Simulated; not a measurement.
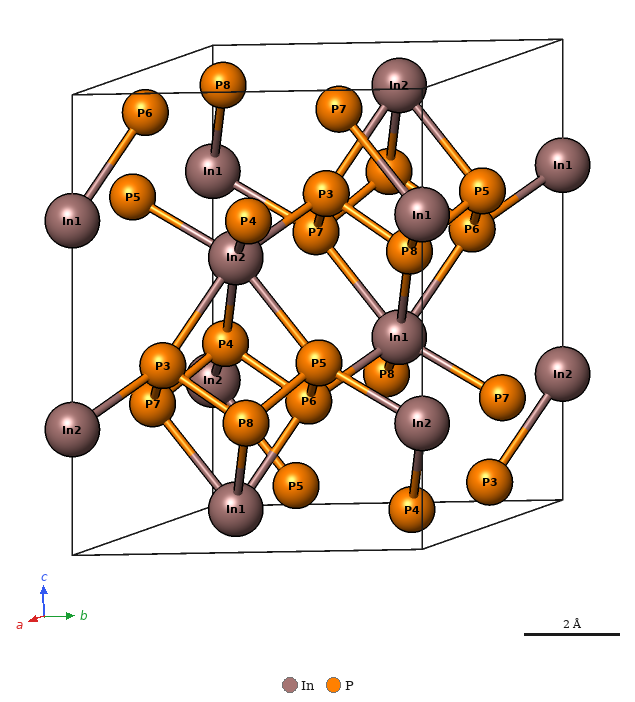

Figure 1. The structure as given in the input (ball-and-stick view of the cell 3 times as large as that of the calculation, set on its symmetry axes, seen slightly off an axis; atoms are numbered from 1 in the order of the input). An atom can appear more than once, as a periodic image.

**What a change does: single-point calculation on InP$_{3}$**

System: InP$_{3}$ (R-3m, 8 atoms in the cell).
Method of the first run: DFT PBEsol, scalar-relativistic, plane waves, PAW, no spin polarisation.

The structure derives from an entry of the Crystallography Open Database. Text and figures count atoms from 1; the logs count them from 0 in places.

## The input, the first run
```yaml
crystal:
  lattice:
    - [5.3996121304, 0.0, 0.0]
    - [0.5754330397, 7.8158565977, 0.0]
    - [0.2877165199, 3.9079282989, 3.7149867798]
  atoms:
    - { symbol: In, position: [0.7267210885, 0.7267210885, 0.0] }
    - { symbol: In, position: [0.2732789115, 0.2732789115, 0.0] }
    - { symbol: P, position: [0.758807372, 0.2052891173, 0.0] }
    - { symbol: P, position: [0.2052891173, 0.2052891173, 0.5535182548] }
    - { symbol: P, position: [0.2052891173, 0.758807372, 0.4464817452] }
    - { symbol: P, position: [0.241192628, 0.7947108827, 0.0] }
    - { symbol: P, position: [0.7947108827, 0.241192628, 0.5535182548] }
    - { symbol: P, position: [0.7947108827, 0.7947108827, 0.4464817452] }
basis:
  ecutwfc: 420
kpoints:
  mp_grid: { grid: [7, 5, 9] }
hamiltonian:
  xc: pbesol
scf:
  occupations: { method: gaussian, width: 0.1 }
output:
  forces: true
  stress: true
  eigenvalues: true
```

Launched with:
```bash
dft run input.yaml --threads 2 --pin off --max-ram 5120MiB --backend cpu --events-out ev --progress --plain --runs-dir out
```

Hardware: 2 threads of Intel Xeon @ 2.50GHz (Skylake/Cascade Lake), 32 GiB of memory available, shared host.

## Output, shortened to warnings, some set-up lines, iterations and results (the first run)
```
Warning: crystal.symmetry: narrowed to the stabiliser of the k-point mesh — unitary ops 12 → 2; excluded 10 operations that carry a point of the 7×5×9 mesh (shift [0, 0, 0]) off the mesh (the run samples exactly the mesh kpoints.mp_grid names, as under crystal.symmetry.detect: false, and its converged state has the mesh's symmetry, not the crystal's; ε∞, the Born charges and the force constants …
Basis set: ecut = 420 eV, 3035 PW (Γ), exchange–correlation on 80×108×80 points (8 copies of the dense FFT grid, shifted against one another)
Symmetry: 2 space group operations
k-points: 158 of 315
Initial density: superposition of atomic densities (neutral atoms: chi_scale 0, normalization atom), corrected by the library's trained network
[...]
SCF iter   1: F=—  HF=-15491.867436 eV  |F-HF|=—  |Δ(HF+E_count)|=         —  Δρ=4.33e-3  dr2=3.78e-2  ethr=1.77e-3  ⟨swp⟩=10.0  Hψ=31716  notcnv=0
SCF iter   2: F=—  HF=-15491.861482 eV  |F-HF|=—  |Δ(HF+E_count)|=   5.95e-3  Δρ=2.53e-3  dr2=1.38e-2  ethr=6.75e-5  ⟨swp⟩=2.1  Hψ=9337  notcnv=0  defer=7
SCF iter   3: F=—  HF=-15491.858066 eV  |F-HF|=—  |Δ(HF+E_count)|=   3.42e-3  Δρ=5.05e-4  dr2=3.56e-4  ethr=2.46e-5  ⟨swp⟩=2.7  Hψ=9824  notcnv=0  defer=7
SCF iter   4: F=—  HF=-15491.858082 eV  |F-HF|=—  |Δ(HF+E_count)|=   1.61e-5  Δρ=1.53e-4  dr2=4.99e-5  ethr=6.35e-7  ⟨swp⟩=2.3  Hψ=10084  notcnv=0  defer=7
SCF iter   5: F=—  HF=-15491.858145 eV  |F-HF|=—  |Δ(HF+E_count)|=   6.31e-5  Δρ=4.66e-5  dr2=4.31e-6  ethr=8.91e-8  ⟨swp⟩=2.9  Hψ=10255  notcnv=0  defer=7
SCF iter   6: F=—  HF=-15491.858147 eV  |F-HF|=—  |Δ(HF+E_count)|=   1.95e-6  Δρ=1.72e-5  dr2=6.45e-7  ethr=7.70e-9  ⟨swp⟩=2.0  Hψ=9850  notcnv=0  defer=7
SCF iter   7: F=-15491.858147 eV  HF=-15491.858147 eV  |F-HF|=5.33e-9  |Δ(HF+E_count)|=   4.12e-8  Δρ=3.78e-6  dr2=4.25e-8  ethr=1.79e-10  ⟨swp⟩=12.7  Hψ=30413  notcnv=0
SCF 1 converged in 7 iterations: F = -15491.858147 eV  dr2 = 4.25e-8
SCF converged after 7 iterations
Free energy (F): -15491.858147 eV
Harris-Foulkes:  -15491.858147 eV  (|F-HF|=5.33e-9)
Internal energy: -15491.851163 eV  (E = F + TS)
E sigma→0 (E₀):  -15491.854655 eV
Entropy (-TS):   -0.006984 eV (-0.873 meV/atom)
Fermi energy:    8.509949 eV
--- Per-component energies (eV) ---
  E_band       = -10.184965
  E_kinetic    = 908.336118
  E_local      = -2833.290866  (includes V_loc(G=0)·N_el)
  E_nonlocal   = 942.097881
  E_hartree    = 1095.213268
  E_xc         = -793.066104
  E_vxc        = -564.264406  (∫ρ·V_xc dr)
  E_paw        = -11494.185421  (= ΣΔE_a)
  E_vpaw       = -653.489847  (= ΣTr[D̂ρ^β])
  E_aug_tail   = 0.000069  (compensation charges beyond the density's cutoff)
  E_ewald      = -3317.704490
  E_core_change = 0.748381  (= ΣΔE_core)
  E_smearing   = -0.006984  (= −TS)
  E_closure    = 0.000000  (closes the sum)
  Σ components = -15491.858147   (vs F -15491.858147, Δ=0.00e0)
--- Forces (eV/Å), atoms counted from 1 ---
  atom   1  In    -0.03159446    -0.05265322     0.00376498
  atom   2  In     0.03159446     0.05265322    -0.00376498
  atom   3  P     -0.04488629    -0.01588675    -0.00083169
  atom   4  P     -0.01245129    -0.04868693    -0.03032264
  atom   5  P     -0.01168612    -0.05163878     0.03551619
  atom   6  P      0.04488629     0.01588675     0.00083169
  atom   7  P      0.01168612     0.05163878    -0.03551619
  atom   8  P      0.01245129     0.04868693     0.03032264
  max |Σ_I F_I| component: 6.94e-18 eV/Å
--- Stress (GPa, compression-positive) ---
       -0.112784      -0.126413       0.005566
       -0.126413      -0.133095      -0.029804
        0.005566      -0.029804       0.031379
  P = ⅓ Tr σ = -0.0715 GPa (-0.715 kbar)
```

For the second run the input was changed thus:
```diff
+  max_iter: 100
+magnetization:
+  spin_polarized: true
+  initial_magnetization: 15
```

Predict how the results change.

The energy is the same within 0.01 meV per atom. With spin allowed, the absolute moment of the cell comes to 0.00 μB. The SCF takes 16 iterations against 7. On the same kind of shared host the second run took about 4.6 times as long. The two runs start from different initial densities, which also moves the count.

## Output, shortened to warnings, some set-up lines, iterations and results (the second run)
```
Warning: crystal.symmetry: narrowed to the stabiliser of the k-point mesh — unitary ops 12 → 2; excluded 10 operations that carry a point of the 7×5×9 mesh (shift [0, 0, 0]) off the mesh (the run samples exactly the mesh kpoints.mp_grid names, as under crystal.symmetry.detect: false, and its converged state has the mesh's symmetry, not the crystal's; ε∞, the Born charges and the force constants …
WARN: the starting moments were not kept: the SCF closed with an absolute magnetisation of 2.7e-6 μB, where they sum to 15 μB in size (8 sites). That is at most 0.1 of that sum. Measured as dr2_m measures the in/out step, that magnetisation stands 3.0e-13 eV from none, at or under the dr2_threshold of 1.0e-7 eV: it is no larger than a step whose dr2_m would equal this threshold. The system may …
Basis set: ecut = 420 eV, 3035 PW (Γ), exchange–correlation on 80×108×80 points (8 copies of the dense FFT grid, shifted against one another)
Symmetry: 2 space group operations
k-points: 158 of 315
Initial density: superposition of atomic densities (chi_scale 0.1, normalization cell)
[...]
SCF iter   1: F=—  HF=-15462.207397 eV  |F-HF|=—  |Δ(HF+E_count)|=         —  Δρ=5.24e-2 (↑5.24e-2 ↓4.76e-2)  dr2=9.84e-1  dr2_m=3.46e0  M=15.000 μB ∫|m|=15.000 μB  β_m=1.00  …
SCF iter   2: F=—  HF=-15485.233314 eV  |F-HF|=—  |Δ(HF+E_count)|=         —  Δρ=5.71e-2 (↑5.18e-2 ↓5.71e-2)  dr2=1.56e0  dr2_m=3.92e0  M=1.182 μB ∫|m|=1.241 μB  β_m=0.30  …
SCF iter   3: F=—  HF=-15488.472353 eV  |F-HF|=—  |Δ(HF+E_count)|=    3.24e0  Δρ=4.28e-2 (↑3.84e-2 ↓4.28e-2)  dr2=1.01e0  dr2_m=2.15e0  M=0.622 μB ∫|m|=0.739 μB  β_m=0.30  …
SCF iter   4: F=—  HF=-15490.078015 eV  |F-HF|=—  |Δ(HF+E_count)|=    1.61e0  Δρ=2.82e-2 (↑2.82e-2 ↓2.70e-2)  dr2=5.92e-2  dr2_m=1.08e0  M=0.434 μB ∫|m|=0.541 μB  β_m=0.30  …
SCF iter   5: F=—  HF=-15490.934109 eV  |F-HF|=—  |Δ(HF+E_count)|=   8.56e-1  Δρ=2.01e-2 (↑1.99e-2 ↓2.01e-2)  dr2=1.13e-2  dr2_m=5.73e-1  M=0.250 μB ∫|m|=0.375 μB  β_m=0.30  …
[... 7 lines ...]
SCF iter  13: F=—  HF=-15491.858147 eV  |F-HF|=—  |Δ(HF+E_count)|=   2.25e-7  Δρ=4.01e-6 (↑4.01e-6 ↓3.31e-6)  dr2=1.77e-7  dr2_m=4.33e-9  M=-0.000 μB ∫|m|=0.000 μB  β_m=0.97  …
SCF iter  14: F=—  HF=-15491.858147 eV  |F-HF|=—  |Δ(HF+E_count)|=  7.75e-10  Δρ=1.36e-6 (↑1.36e-6 ↓1.29e-6)  dr2=2.39e-8  dr2_m=8.70e-10  M=-0.000 μB ∫|m|=0.000 μB  β_m=0.99 …
SCF iter  15: F=—  HF=-15491.858147 eV  |F-HF|=—  |Δ(HF+E_count)|=   1.50e-9  Δρ=3.22e-7 (↑2.68e-7 ↓3.22e-7)  dr2=4.82e-10  dr2_m=7.89e-11  M=-0.000 μB ∫|m|=0.000 μB  …
SCF iter  16: F=-15491.858147 eV  HF=-15491.858147 eV  |F-HF|=1.46e-11  |Δ(HF+E_count)|=  1.13e-10  Δρ=7.03e-8 (↑7.03e-8 ↓6.71e-8)  dr2=3.49e-11  dr2_m=1.89e-12  M=-0.000 μB …
SCF 1 converged in 16 iterations: F = -15491.858147 eV  dr2 = 3.49e-11
WARN: the starting moments were not kept: the SCF closed with an absolute magnetisation of 2.7e-6 μB, where they sum to 15 μB in size (8 sites). That is at most 0.1 of that sum. Measured as dr2_m measures the in/out step, that magnetisation stands 3.0e-13 eV from none, at or under the dr2_threshold …
SCF converged after 16 iterations
Magnetization: -0.0000 μB (28.0000 up, 28.0000 down)
Absolute magnetization: 0.0000 μB (∫|ρ↑−ρ↓|, with the PAW one-centre terms)
Spin contamination: 0.0000 ħ² per cell (⟨S²⟩ above its minimum at these occupations)
Per-site moments (μB) at R_I (Å): [(1.651109416566896e-8, 1.0876168129548323), (1.6511094291530362e-8, 1.0876168129548323), (-5.953733288046403e-8, 0.9133399517163631), (3.349830741783126e-8, 0.9133399517163632), (3.1653361533265035e-8, 0.9133399517163632), (-5.953733289217022e-8, …
Free energy (F): -15491.858147 eV
Harris-Foulkes:  -15491.858147 eV  (|F-HF|=1.46e-11)
Internal energy: -15491.851163 eV  (E = F + TS)
E sigma→0 (E₀):  -15491.854655 eV
Entropy (-TS):   -0.006984 eV (-0.873 meV/atom)
Fermi energy:    8.509925 eV
--- Per-component energies (eV) ---
  E_band       = -10.185556
  E_kinetic    = 908.336841
[...]
```

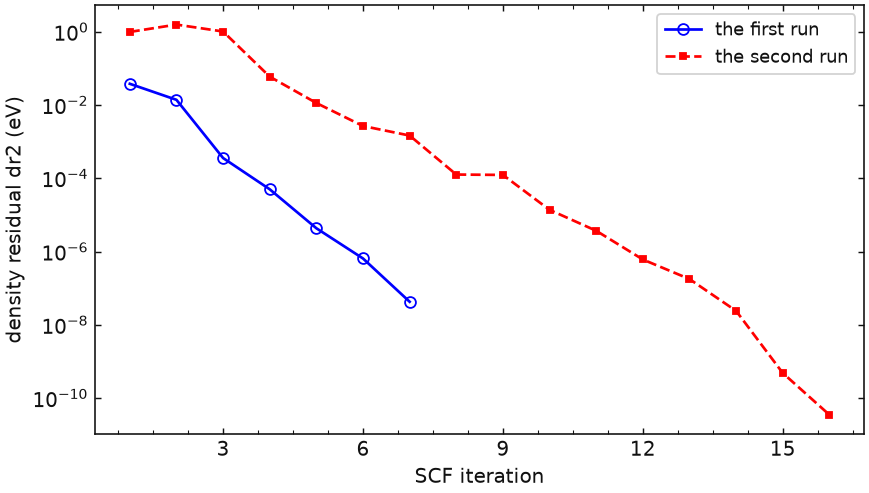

Figure 2. Convergence of the two runs: density residual dr2 against the SCF iteration. The first run takes 7 iterations in all, and the second run takes 16.

## The two runs side by side

| quantity | the first run | the second run |
| --- | --- | --- |
| outcome | converged | converged |
| free energy per atom (eV) | −1936.4823 | −1936.4823 |
| energy per atom, smearing taken to zero (eV) | −1936.4818 | −1936.4818 |
| gap on the mesh (eV) | 0.00 | 0.00 |
| pressure (GPa) | −0.07 | −0.07 |
| largest force (eV/Å) | 0.064 | 0.064 |
| SCF iterations | 7 | 16 |
| irreducible k-points | 158 | 158 |
| plane waves at Γ | 3035 | 3035 |
| net moment of the cell (μB) | – | 0.00 |
| absolute moment of the cell (μB) | – | 0.00 |
| wall time (shared host) | 33 s | 2.5 min |

For the first run: Warnings: the k-point mesh lowers the symmetry that the run can use. For the second run: A setting was made wrong on purpose: a spin that needn't suit the system (`magnetization`). It hardly changed the energy here: the run converged to that of the sound run within 1 meV per atom. Warnings: starting moments were lost or changed; the k-point mesh lowers the symmetry that the run can use.
